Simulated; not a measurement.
**MgSe: density, localisation and related maps**

```cif
data_structure
_symmetry_space_group_name_H-M 'P 1'
_symmetry_Int_Tables_number 1
_cell_length_a 4.2556
_cell_length_b 7.3709
_cell_length_c 6.8648
_cell_angle_alpha 90.000
_cell_angle_beta 90.000
_cell_angle_gamma 90.000
_cell_volume 215.33
loop_
_atom_site_label
_atom_site_type_symbol
_atom_site_fract_x
_atom_site_fract_y
_atom_site_fract_z
_atom_site_occupancy
Mg1 Mg 0.47869 0.16667 0.49810 1
Mg2 Mg 0.97869 0.66667 0.49810 1
Mg3 Mg 0.97869 0.33333 0.99810 1
Mg4 Mg 0.47869 0.83333 0.99810 1
Se1 Se 0.50656 0.16667 0.87690 1
Se2 Se 0.00656 0.66667 0.87690 1
Se3 Se 0.00656 0.33333 0.37690 1
Se4 Se 0.50656 0.83333 0.37690 1
```

Space group Cc; a cell that goes back to a database of computed crystals (as listed there, or changed since), not necessarily the ambient phase; not relaxed (largest force 0.6 eV/Å).

Level of theory: DFT PBE, scalar-relativistic, plane waves, PAW.

The density is the valence pseudo-density of a PAW calculation; it isn't the true density close to the nuclei.

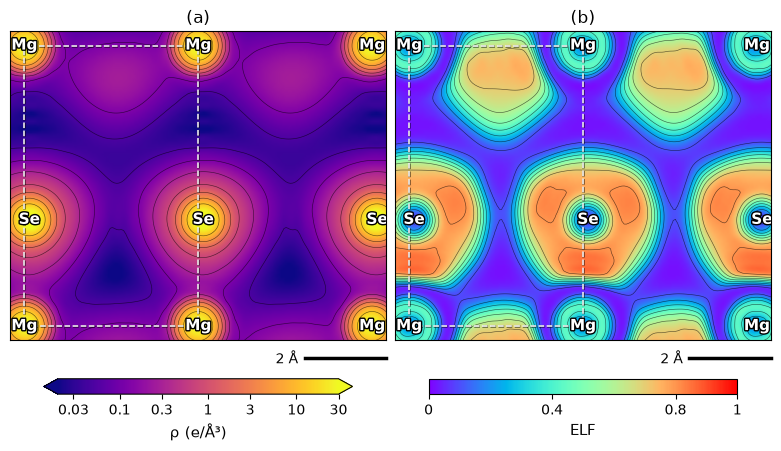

Figure 1. (a) valence electron density; (b) electron localisation function on the (010) plane of the conventional cell.

### Describe what can be read from this map.

The section cuts through Mg and Se sites. Mg–Se (2.60 Å): ρ at the midpoint is about 0.34 e/Å³; the ELF peaks at about 0.85 in the valence shell of Se, 1.2 Å from its nucleus, and falls to about 0.05 next to Mg: an ionic contact with no shared pair. Between the atoms the lowest density in this plane is 0.02 e/Å³.

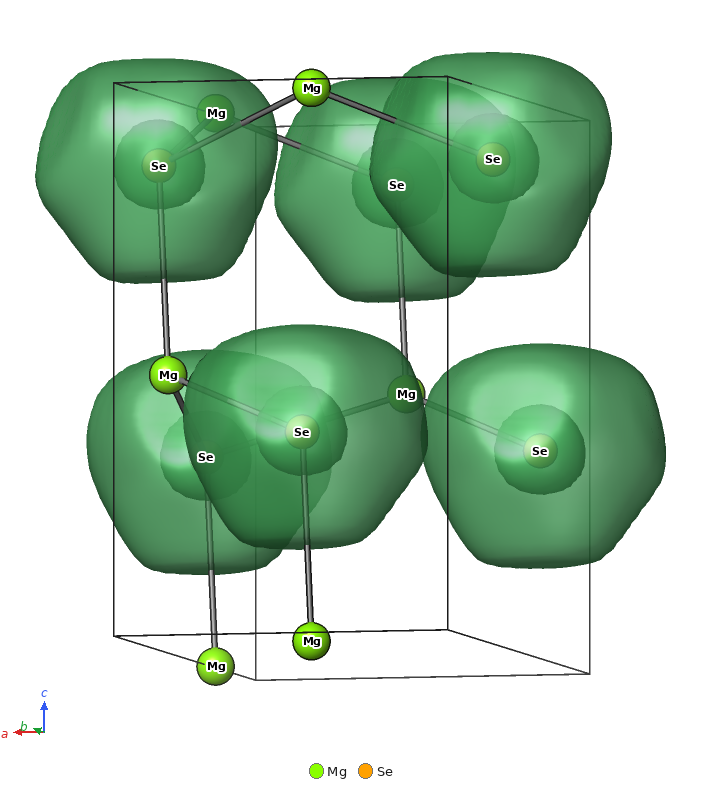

Figure 2. Isosurface of the electron localisation function at 0.65 (green), seen at an oblique angle. Only the valence region is drawn (cores and ρ < 0.01 e/Å³ removed). Sticks mark near contacts.

### Identify the bonds, lone pairs and shells in this picture.

The surface consists of four regions wrapped around Se (the valence shell of each), counted in one cell of 8 atoms. Regions shared between cells count once. Profiles from the grid: Mg–Se (2.50 Å): the ELF peaks at about 0.85 in the valence shell of Se, 1.2 Å from its nucleus, and falls to about 0.05 next to Mg: an ionic contact with no shared pair.

### Does the calculation make it a metal, or give it a gap?

It is gapped, with a Kohn–Sham gap of 2.5 eV at the computed k-points (the band edges may lie off the mesh, which would make the gap smaller).

Cost: the PBE single point behind this (4 atoms in its input) took 25 s (wall time) on one thread of Arm Neoverse V1, with a peak memory of 0.42 GiB. Launch command: `dft run input.yaml --threads 1 --pin off --max-ram 2048MiB --backend cpu --events-out ev --progress --plain --runs-dir out`. The host was shared, so the time is rough. The program was a development build.
